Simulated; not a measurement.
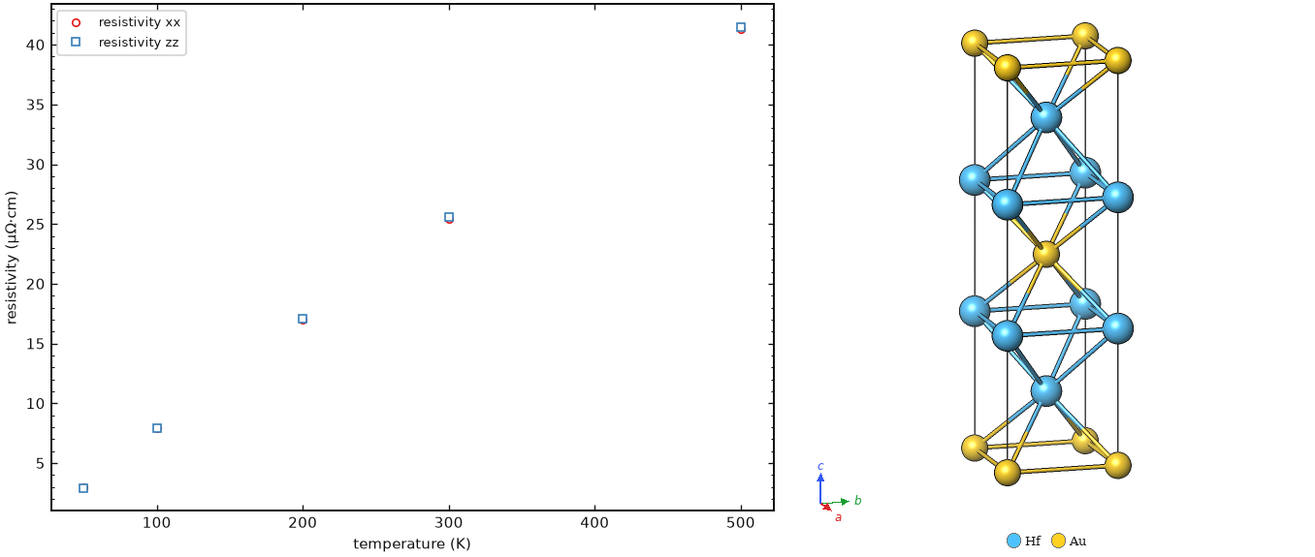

Plotted: resistivity xx and resistivity zz against temperature for Hf₂Au, space group I4/mmm (No. 139). The conventional cell is drawn beside the plot.

Cell as given: a = 6.213 Å, b = 6.213 Å, c = 6.213 Å, α = 150.09°, β = 150.09°, γ = 42.81°; 3 atoms.

How it was computed, with an electronic-structure code: plane-wave density functional theory, PAW datasets, Methfessel-Paxton smearing 0.2 eV: resistivity and Hall coefficient from the Boltzmann equation with scattering by harmonic phonons alone, displaced supercell. Level: PBEsol, no spin polarisation.

PAW set soft_2; wave cutoff 420 eV; k mesh 14×14×14; supercell (2, 2, 2); fine mesh 28×28×28.

Q: How does the resistivity xx vary with temperature?

A: It rises from 2.9 μΩ·cm at temperature 50 K to 41.3 μΩ·cm at 500 K.

Q: What does the resistivity zz do across the range?

A: It rises from 2.9 μΩ·cm at temperature 50 K to 41.5 μΩ·cm at 500 K.

Note: no spin-orbit coupling, which matters for these elements; not converged in the fine mesh; small supercell, couplings not converged in it.

Cost: the PBEsol phonon run behind this needed 34 min of wall time on 8 threads of Arm Neoverse V1, with a peak memory of 13 GiB. Launch command: `dft run input.yaml --threads 8 --pin off --max-ram 15360MiB --backend cpu --events-out ev --progress --plain --runs-dir out`. The host was shared with other jobs. The program was a development build.
